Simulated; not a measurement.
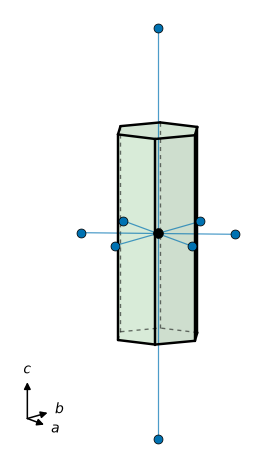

For TaPbSe2, a calculation's input that goes back to an entry of the Crystallography Open Database (an earlier step may have relaxed or displaced it): the Wigner–Seitz cell of the crystal's lattice, with lines to the lattice points that define its faces. Symmetry computed with spglib at a tolerance of 0.002 Å; standard conventional cell.

a = 3.440 Å, b = 3.440 Å, c = 9.350 Å, α = 90.00°, β = 90.00°, γ = 120.00°; space group P-6m2, No. 187.

What is the cell's combinatorial type?

Answer. A hexagonal prism: 8 faces (6 with 4 edges, 2 with 6 edges), 18 edges, 12 vertices. Its volume is that of the primitive cell, 95.8 Å³.

Which lattice vectors do the faces bisect?

Answer.
```tsv
example	length (Å)	faces	edges of each	area (Å²)
a + b	3.44	6	4	18.6
c	9.35	2	6	10.2
```

The LDA single point behind this (4 atoms in its input) was stopped at its time limit after 48 s of wall time on one thread (processor not recorded). The program was a development build.
